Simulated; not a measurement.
**GaSb: density, localisation and related maps**

Input file:

```
crystal:
  lattice:
    - [0.0, 3.059, 3.059]
    - [3.059, 0.0, 3.059]
    - [3.059, 3.059, 0.0]
  atoms:
    - { symbol: Sb, position: [0.749499, 0.741686, 0.75242] }
    - { symbol: Ga, position: [-0.002869, 0.009986, 0.001218] }
hamiltonian:
  xc: pbe
  pseudopotentials: { kind: paw }
kpoints:
  mp_grid: { grid: [8, 8, 8] }
scf:
  occupations: { method: fermi_dirac, width: 0.05 }
output:
  forces: true
  stress: true
  eigenvalues: true
  write_density: true
  write_potential: true
  elf: true
  volumetric_format: npy
```

Launched as:

```sh
dft run input.yaml --threads 1 --pin off --max-ram 2560MiB --backend cpu --events-out ev --progress --plain --runs-dir out
```

Below, planes, directions and counts refer to the conventional cell (a = 7.49 Å, b = 4.33 Å, c = 4.33 Å, α = 90.00°, β = 125.26°, γ = 90.00°).

Space group Cm (the run itself found P1); changed on purpose from its base cell (atoms moved at random by about 0.05 A); not relaxed (largest force 0.6 eV/Å); computed pressure about 2 GPa in this cell.

These are results of Kohn-Sham DFT of a periodic cell, PBE, built-in PAW, not measurements.

The density is the valence pseudo-density of a PAW calculation; it isn't the true density close to the nuclei.

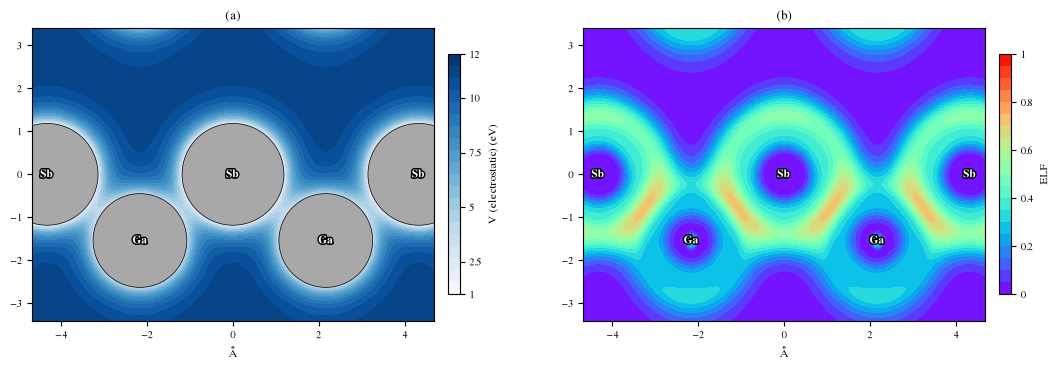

Figure 1. (a) electrostatic potential energy of an electron; (b) ELF on the (101̄) plane of the conventional cell. Grey discs cover the atomic cores in the potential map.

### What do the fields say about this system?

The section cuts through Sb and Ga sites. Ga–Sb (2.65 Å): the ELF peaks at about 0.70 between the atoms. The features right at Ga lie inside the PAW spheres, where the map follows smoothed inner orbitals and isn't to be read closely. Outside the cores the potential energy rises away from the atoms and is highest about 2.6 Å from the nearest atoms; its zero is arbitrary.

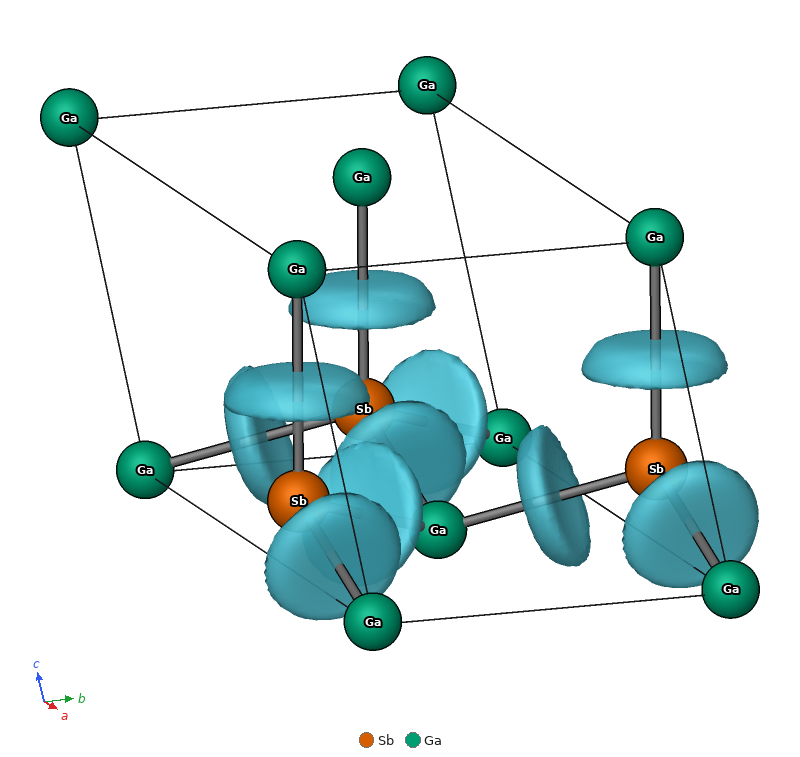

Figure 2. Isosurface of the electron localisation function at 0.6 (cyan), seen slightly off an axis. Core shells and regions of very low density are left out. Sticks mark near contacts.

### Where are the electrons localised?

At this value the surface marks out eight regions between bonded Ga–Sb atoms (shared pairs), counted in one cell of 4 atoms. Regions shared between cells count once. Profiles from the grid: Ga–Sb (2.58 Å): the ELF peaks at about 0.70 between the atoms.

Timing: a run of the PBE single point behind this (2 atoms in its input) took 22 s of wall time on one thread of Intel Xeon at 2.3 GHz, with a peak memory of 0.56 GiB. The host was shared with other jobs. The program was a development build.
